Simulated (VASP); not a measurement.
**Run report: ZnCo₃C, optical-spectrum calculation (part 1 of 5)**

- system: ZnCo₃C (Pm-3m, 5 atoms in the cell)
- method: Kohn-Sham DFT of a periodic cell, PBE, DFT+U, VASP PAW PBE potentials, materialsproject, spin-polarised (VASP 6.6.1)

The structure derives from a Materials Project entry.

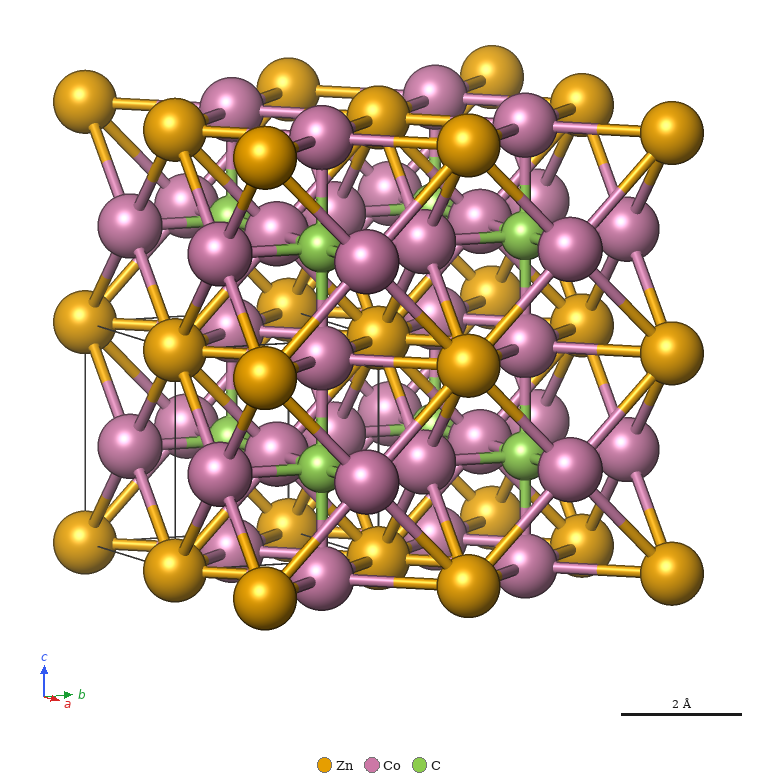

Fig. 1: The structure as given in the input (ball-and-stick view of the cell of the calculation, repeated 2 × 2 × 2, seen slightly off an axis).

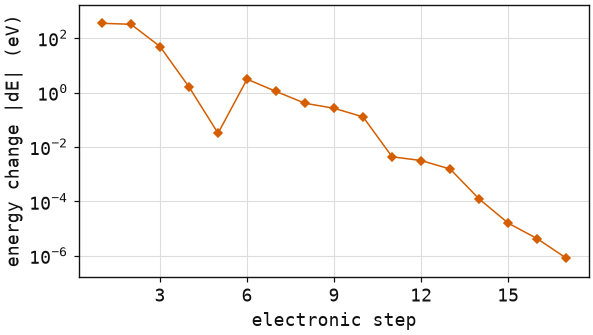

Fig. 2: Convergence of the self-consistent field: energy change |dE| against the electronic step. It takes 17 electronic steps. The density is held fixed in the first few steps, and dE rises again when its update begins.

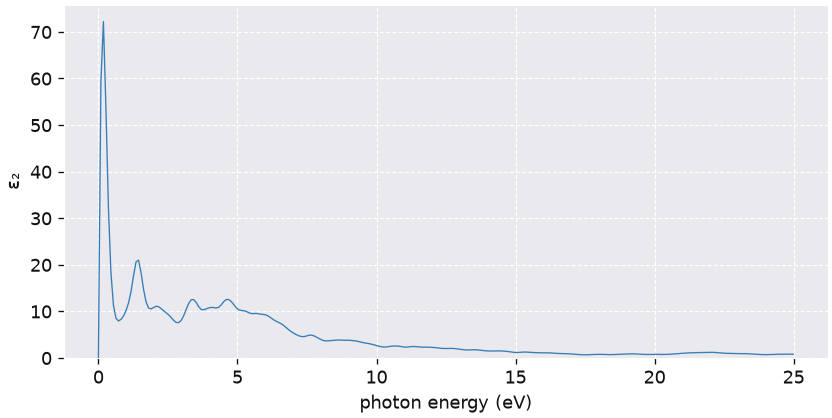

Fig. 3: Imaginary part of the dielectric function (first component that the program prints). The highest peak, 72.2, lies at 0.18 eV.

These pictures come from the run below.

## INCAR
```
PREC     = Accurate       # precision mode
ENCUT    = 520            # plane-wave cutoff, eV
EDIFF    = 1E-6           # SCF threshold, eV
ISMEAR   = -1             # smearing method
SIGMA    = 0.1            # smearing width, eV
LREAL    = F              # projectors in reciprocal space
LASPH    = T              # aspherical terms in the spheres
NELM     = 150            # most SCF steps
ALGO     = Fast           # electronic algorithm
ISIF     = 2              # what is computed and relaxed
LWAVE    = F              # write WAVECAR
LCHARG   = F              # write CHGCAR
ISPIN    = 2              # spin polarisation
MAGMOM   = 0 2 2 2 0      # initial moments
LORBIT   = 11             # projections on sites
LMAXMIX  = 4              # l up to which the mixer works
LDAU     = T              # DFT+U
LDAUTYPE = 1            
LDAUL    = -1 2 -1        # shell
LDAUU    = 0 6 0          # U, eV
LDAUJ    = 0 0.5 0      
LDAUPRINT= 1            
GGA      = PE             # functional
LOPTICS  = T              # frequency-dependent dielectric function
NBANDS   = 54             # bands
NEDOS    = 2000           # points of the DOS
CSHIFT   = 0.05
```

## KPOINTS
```
Automatic mesh
0
Gamma
  7 7 7
```

## POSCAR
```
Zn Co C 
 1.0000000000000000
     3.7269543600000001    0.0000000000000000    0.0000000000000000
     0.0000000000000000    3.7269543600000001    0.0000000000000000
     0.0000000000000000    0.0000000000000000    3.7269543600000001
 Zn  Co  C  
   1   3   1
Cartesian
  0.0000000000000000  0.0000000000000000  0.0000000000000000
  1.8634771799999998  0.0000000000000000  1.8634771799999998
  0.0000000000000000  1.8634771799999998  1.8634771799999998
  1.8634771799999998  1.8634771799999998  0.0000000000000000
  1.8634771799999998  1.8634771799999998  1.8634771799999998
```

Command:
```bash
ase convert -i cif -o vasp ZnCo3C.cif POSCAR
cat potpaw_PBE.64/Zn/POTCAR potpaw_PBE.64/Co/POTCAR potpaw_PBE.64/C/POTCAR > POTCAR
mpirun -np 1 vasp_std > vasp.out
```

## OSZICAR
```
N       E                     dE             d eps       ncg     rms          rms(c)
DAV:   1     0.350703313716E+03    0.35070E+03   -0.15827E+04  4676   0.113E+03
DAV:   2     0.276945044523E+02   -0.32301E+03   -0.27995E+03  4320   0.266E+02
DAV:   3    -0.215004793824E+02   -0.49195E+02   -0.45415E+02  4776   0.104E+02
DAV:   4    -0.230995225182E+02   -0.15990E+01   -0.15917E+01  4866   0.195E+01
DAV:   5    -0.231314019752E+02   -0.31879E-01   -0.31869E-01  6410   0.224E+00    0.295E+01
RMM:   6    -0.200408940009E+02    0.30905E+01   -0.97542E+00  5557   0.172E+01    0.150E+01
RMM:   7    -0.189472053043E+02    0.10937E+01   -0.22720E+00  5493   0.807E+00    0.999E+00
RMM:   8    -0.193489977665E+02   -0.40179E+00   -0.24867E-01  5740   0.306E+00    0.647E+00
RMM:   9    -0.196117905563E+02   -0.26279E+00   -0.10313E-01  5885   0.182E+00    0.303E+00
RMM:  10    -0.197387233544E+02   -0.12693E+00   -0.61703E-02  5920   0.157E+00    0.849E-01
RMM:  11    -0.197430398737E+02   -0.43165E-02   -0.10106E-02  6306   0.529E-01    0.385E-01
RMM:  12    -0.197461976608E+02   -0.31578E-02   -0.29879E-03  6669   0.242E-01    0.263E-01
RMM:  13    -0.197477310393E+02   -0.15334E-02   -0.83281E-04  6367   0.159E-01    0.992E-02
RMM:  14    -0.197478527773E+02   -0.12174E-03   -0.40992E-04  6711   0.867E-02    0.405E-02
RMM:  15    -0.197478685286E+02   -0.15751E-04   -0.91517E-05  6999   0.307E-02    0.279E-02
RMM:  16    -0.197478727606E+02   -0.42319E-05   -0.10847E-05  6568   0.113E-02    0.674E-03
RMM:  17    -0.197478735757E+02   -0.81510E-06   -0.17468E-06  5465   0.521E-03
   1 F= -.19747874E+02 E0= -.19730003E+02  d E =-.357402E-01  mag=     5.8510
 imaginary and real dielectric function
```

## Parts of OUTCAR
```
PREC = Accurate
   ENCUT = 520
   EDIFF = 1E-6
   ISMEAR = -1
   LREAL = F
   LASPH = T
   NELM = 150
   ISIF = 2
   ISPIN = 2
   LORBIT = 11
   GGA = PE

 ion  position               nearest neighbor table
   1  0.000  0.000  0.000-   2 2.64   3 2.64   4 2.64   2 2.64   3 2.64   3 2.64   4 2.64   3 2.64
                             2 2.64   4 2.64   2 2.64   4 2.64
   2  0.500  0.000  0.500-   5 1.86   5 1.86   4 2.64   1 2.64   1 2.64   4 2.64   3 2.64   4 2.64
                             3 2.64   4 2.64   1 2.64   3 2.64   1 2.64   3 2.64
   3  0.000  0.500  0.500-   5 1.86   5 1.86   4 2.64   1 2.64   1 2.64   4 2.64   1 2.64   2 2.64
                             1 2.64   2 2.64   4 2.64   2 2.64   4 2.64   2 2.64
   4  0.500  0.500  0.000-   5 1.86   5 1.86   3 2.64   1 2.64   2 2.64   3 2.64   2 2.64   1 2.64
                             2 2.64   2 2.64   1 2.64   3 2.64   3 2.64   1 2.64
   5  0.500  0.500  0.500-   2 1.86   3 1.86   4 1.86   4 1.86   2 1.86   3 1.86

  LATTYP: Found a simple cubic cell.
 ALAT       =     3.7269543600

  Lattice vectors:

 A1 = (   3.7269543600,   0.0000000000,   0.0000000000)
 A2 = (   0.0000000000,   3.7269543600,   0.0000000000)
 A3 = (   0.0000000000,   0.0000000000,   3.7269543600)

Analysis of symmetry for initial positions (statically):
=====================================================================
 Subroutine PRICEL returns:
 Original cell was already a primitive cell.

 Routine SETGRP: Setting up the symmetry group for a
 simple cubic supercell.

 Subroutine GETGRP returns: Found 48 space group operations
 (whereof 48 operations were pure point group operations)
 out of a pool of 48 trial point group operations.

The static configuration has the point symmetry O_h .

Analysis of symmetry for dynamics (positions and initial velocities):
=====================================================================
 Subroutine PRICEL returns:
 Original cell was already a primitive cell.

 Routine SETGRP: Setting up the symmetry group for a
 simple cubic supercell.

 Subroutine GETGRP returns: Found 48 space group operations
 (whereof 48 operations were pure point group operations)
 out of a pool of 48 trial point group operations.

The dynamic configuration has the point symmetry O_h .

Analysis of structural, dynamic, and magnetic symmetry:
=====================================================================
 Subroutine PRICEL returns:
 Original cell was already a primitive cell.

 Routine SETGRP: Setting up the symmetry group for a
 simple cubic supercell.

 Subroutine GETGRP returns: Found 48 space group operations
 (whereof 48 operations were pure point group operations)
 out of a pool of 48 trial point group operations.

The overall configuration has the point symmetry O_h .

 Subroutine INISYM returns: Found 48 space group operations
 (whereof 48 operations are pure point group operations),
 and found     1 'primitive' translations

----------------------------------------------------------------------------------------

                                     Primitive cell

  volume of cell :      51.7681

  direct lattice vectors                    reciprocal lattice vectors
     3.726954360  0.000000000  0.000000000     0.268315601  0.000000000  0.000000000
     0.000000000  3.726954360  0.000000000     0.000000000  0.268315601  0.000000000
     0.000000000  0.000000000  3.726954360     0.000000000  0.000000000  0.268315601

  length of vectors
     3.726954360  3.726954360  3.726954360     0.268315601  0.268315601  0.268315601

  position of ions in fractional coordinates (direct lattice)
     0.000000000  0.000000000  0.000000000
     0.500000000  0.000000000  0.500000000
     0.000000000  0.500000000  0.500000000
     0.500000000  0.500000000  0.000000000
     0.500000000  0.500000000  0.500000000

  ion indices of the primitive-cell ions
   primitive index   ion index
                 1           1
                 2           2
                 3           3
                 4           4
                 5           5

----------------------------------------------------------------------------------------

 KPOINTS: Automatic mesh

Automatic generation of k-mesh.
 Grid dimensions read from file:
 generate k-points for:    7    7    7

 Generating k-lattice:

  Cartesian coordinates                     Fractional coordinates (reciprocal lattice)
     0.038330800  0.000000000  0.000000000     0.142857143  0.000000000  0.000000000
     0.000000000  0.038330800  0.000000000     0.000000000  0.142857143  0.000000000
     0.000000000  0.000000000  0.038330800     0.000000000  0.000000000  0.142857143

  Length of vectors
     0.038330800  0.038330800  0.038330800

  Shift w.r.t. Gamma in fractional coordinates (k-lattice)
     0.000000000  0.000000000  0.000000000

 Subroutine IBZKPT returns following result:
 ===========================================

 Found     20 irreducible k-points:

 Following reciprocal coordinates:
            Coordinates               Weight
  0.000000  0.000000  0.000000      1.000000
  0.142857  0.000000  0.000000      6.000000
  0.285714  0.000000  0.000000      6.000000
  0.428571  0.000000  0.000000      6.000000
  0.142857  0.142857  0.000000     12.000000
  0.285714  0.142857  0.000000     24.000000
  0.428571  0.142857  0.000000     24.000000
  0.285714  0.285714  0.000000     12.000000
  0.428571  0.285714  0.000000     24.000000
  0.428571  0.428571  0.000000     12.000000
  0.142857  0.142857  0.142857      8.000000
  0.285714  0.142857  0.142857     24.000000
  0.428571  0.142857  0.142857     24.000000
  0.285714  0.285714  0.142857     24.000000
  0.428571  0.285714  0.142857     48.000000
  0.428571  0.428571  0.142857     24.000000
  0.285714  0.285714  0.285714      8.000000
  0.428571  0.285714  0.285714     24.000000
  0.428571  0.428571  0.285714     24.000000
  0.428571  0.428571  0.428571      8.000000
   k-points           NKPTS =     20   k-points in BZ     NKDIM =     20   number of bands    NBANDS=     54
   number of dos      NEDOS =   2000   number of ions     NIONS =      5
   total plane-waves  NPLWV =  21952
   dimension x,y,z NGX =    28 NGY =   28 NGZ =   28
   dimension x,y,z NGXF=    56 NGYF=   56 NGZF=   56
   ions per type =               1   3   1
   NGX,Y,Z   is equivalent  to a cutoff of  12.49, 12.49, 12.49 a.u.
   NGXF,Y,Z  is equivalent  to a cutoff of  24.98, 24.98, 24.98 a.u.
 SYSTEM =  unknown system
   PREC   = accura    normal or accurate (medium, high low for compatibility)
   ISTART =      0    job   : 0-new  1-cont  2-samecut
   ICHARG =      2    charge: 1-file 2-atom 10-const
   ISPIN  =      2    spin polarized calculation?
   LNONCOLLINEAR =      F non collinear calculations
   LSORBIT =      F    spin-orbit coupling
   LASPH  =      T    aspherical Exc in radial PAW
   ENCUT  =  520.0 eV  38.22 Ry    6.18 a.u.   6.93  6.93  6.93*2*pi/ulx,y,z
   NELM   =    150;   NELMIN=  2; NELMDL= -5     # of ELM steps
   EDIFF  = 0.1E-05   stopping-criterion for ELM
   LREAL  =      F    real-space projection
   EDIFFG = 0.1E-04   stopping-criterion for IOM
   NSW    =      0    number of steps for IOM
   IBRION =     -1    ionic relax: 0-MD 1-quasi-New 2-CG
   NFREE  =      0    steps in history (QN), initial steepest desc. (CG)
   ISIF   =      2    stress and relaxation
   ISYM   =      2    0-nonsym 1-usesym 2-fastsym
   POTIM  = 0.5000    time-step for ionic-motion
   TEBEG  =    0.0;   TEEND  =   0.0 temperature during run
   PSTRESS=    0.0 pullay stress
   NELECT =      43.0000    total number of electrons
   NUPDOWN=      -1.0000    fix difference up-down
   EMIN   =  10.00;   EMAX   =-10.00  energy-range for DOS
   EFERMI =   0.00;   METHOD = LEGACY
   ISMEAR =    -1;   SIGMA  =   0.10  broadening in eV -4-tet -1-fermi 0-gaus
   EFERMI_NEDOS =   21; number of points for ismear=-14 and -15
   IALGO  =     68    algorithm
   IMIX   =      4    mixing-type and parameters
     AMIX     =   0.40;   BMIX     =  1.00
     AMIX_MAG =   1.60;   BMIX_MAG =  1.00
  volume/ion in A,a.u.               =      10.35        69.87
  Fermi-wavevector in a.u.,A,eV,Ry     =   1.538899  2.908098 32.221473  2.368211
  Thomas-Fermi vector in A             =   2.645203
   LORBIT       =     11    0 simple, 1 ext, 2 COOP (PROOUT), +10 PAW based schemes
 LDA+U is selected, type is set to LDAUTYPE =  1
   angular momentum for each species LDAUL =    -1    2   -1
   U (eV)           for each species LDAUU =   0.0  6.0  0.0
   J (eV)           for each species LDAUJ =   0.0  0.5  0.0
   GGA     = PE    functional components
   LHFCALC =     F    Hartree Fock is set to
   AEXX    =    0.0000 exact exchange contribution
   IVDW    =     0    specifies the selected vdW correction
   LEPSILON=     F    determine dielectric tensor
   LRPA    =     F    only Hartree local field effects (RPA)
 spin polarized calculation
 RMM-DIIS sequential band-by-band and
  energy-cutoff  :      520.00
  volume of cell :       51.77
 maximum number of plane-waves:      1406
 NGX is ok and might be reduce to    28
   NGX = 13   NGY = 13   NGZ = 13

atom =   2  type =  2  l = 2

 onsite density matrix

spin component  1

  0.9772 -0.0000 -0.0000  0.0000 -0.0000
 -0.0000  0.9772 -0.0000  0.0000  0.0000
 -0.0000 -0.0000  0.9267 -0.0000 -0.0350
  0.0000  0.0000 -0.0000  0.9491  0.0000
 -0.0000  0.0000 -0.0350  0.0000  0.8862

spin component  2

  0.3971 -0.0000  0.0000 -0.0000 -0.0000
 -0.0000  0.3971  0.0000 -0.0000 -0.0000
  0.0000  0.0000  0.9019  0.0000 -0.0298
 -0.0000 -0.0000  0.0000  0.1699 -0.0000
 -0.0000 -0.0000 -0.0298 -0.0000  0.8675

 occupancies and eigenvectors

  o =  0.1699  v =  0.0000  0.0000  0.0000  0.0000  0.0000  0.0000  0.0000  0.0000 -1.0000  0.0000      0.0000  0.0000  0.0000  0.0000  0.0000  0.0000  0.0000  0.0000  0.0000  0.0000
  o =  0.3971  v =  0.0000  0.0000  0.0000  0.0000  0.0000  0.0000 -1.0000 -0.0000 -0.0000  0.0000      0.0000  0.0000  0.0000  0.0000  0.0000  0.0000  0.0000  0.0000  0.0000  0.0000
  o =  0.3971  v =  0.0000  0.0000  0.0000  0.0000  0.0000  1.0000  0.0000  0.0000  0.0000  0.0000      0.0000  0.0000  0.0000  0.0000  0.0000  0.0000  0.0000  0.0000  0.0000  0.0000
  o =  0.8503  v =  0.0000  0.0000  0.0000  0.0000  0.0000  0.0000 -0.0000 -0.5000 -0.0000 -0.8660      0.0000  0.0000  0.0000  0.0000  0.0000  0.0000  0.0000  0.0000  0.0000  0.0000
  o =  0.8660  v =  0.0000 -0.0000  0.5000  0.0000  0.8660  0.0000  0.0000  0.0000  0.0000  0.0000      0.0000  0.0000  0.0000  0.0000  0.0000  0.0000  0.0000  0.0000  0.0000  0.0000
  o =  0.9191  v =  0.0000  0.0000  0.0000  0.0000  0.0000  0.0000  0.0000 -0.8660 -0.0000  0.5000      0.0000  0.0000  0.0000  0.0000  0.0000  0.0000  0.0000  0.0000  0.0000  0.0000
  o =  0.9469  v =  0.0000 -0.0000  0.8660  0.0000 -0.5000  0.0000  0.0000  0.0000  0.0000  0.0000      0.0000  0.0000  0.0000  0.0000  0.0000  0.0000  0.0000  0.0000  0.0000  0.0000
  o =  0.9491  v =  0.0000  0.0000 -0.0000  1.0000  0.0000  0.0000  0.0000  0.0000  0.0000  0.0000      0.0000  0.0000  0.0000  0.0000  0.0000  0.0000  0.0000  0.0000  0.0000  0.0000
  o =  0.9772  v =  1.0000  0.0000  0.0000  0.0000  0.0000  0.0000  0.0000  0.0000  0.0000  0.0000      0.0000  0.0000  0.0000  0.0000  0.0000  0.0000  0.0000  0.0000  0.0000  0.0000
  o =  0.9772  v =  0.0000  1.0000  0.0000 -0.0000 -0.0000  0.0000  0.0000  0.0000  0.0000  0.0000      0.0000  0.0000  0.0000  0.0000  0.0000  0.0000  0.0000  0.0000  0.0000  0.0000

atom =   3  type =  2  l = 2

 onsite density matrix

spin component  1

  0.9772  0.0000 -0.0000  0.0000  0.0000
  0.0000  0.9491 -0.0000  0.0000 -0.0000
 -0.0000 -0.0000  0.9267  0.0000  0.0350
  0.0000  0.0000  0.0000  0.9772 -0.0000
  0.0000 -0.0000  0.0350 -0.0000  0.8862

spin component  2

  0.3971 -0.0000  0.0000 -0.0000  0.0000
 -0.0000  0.1699  0.0000 -0.0000  0.0000
  0.0000  0.0000  0.9019 -0.0000  0.0298
 -0.0000 -0.0000 -0.0000  0.3971  0.0000
  0.0000  0.0000  0.0298  0.0000  0.8675

 occupancies and eigenvectors
```

Cost: the VASP run behind this (5 atoms in its input) took 2.2 min on one MPI rank of Intel Xeon Platinum 8375C (Ice Lake). The host was shared, so the time is rough.
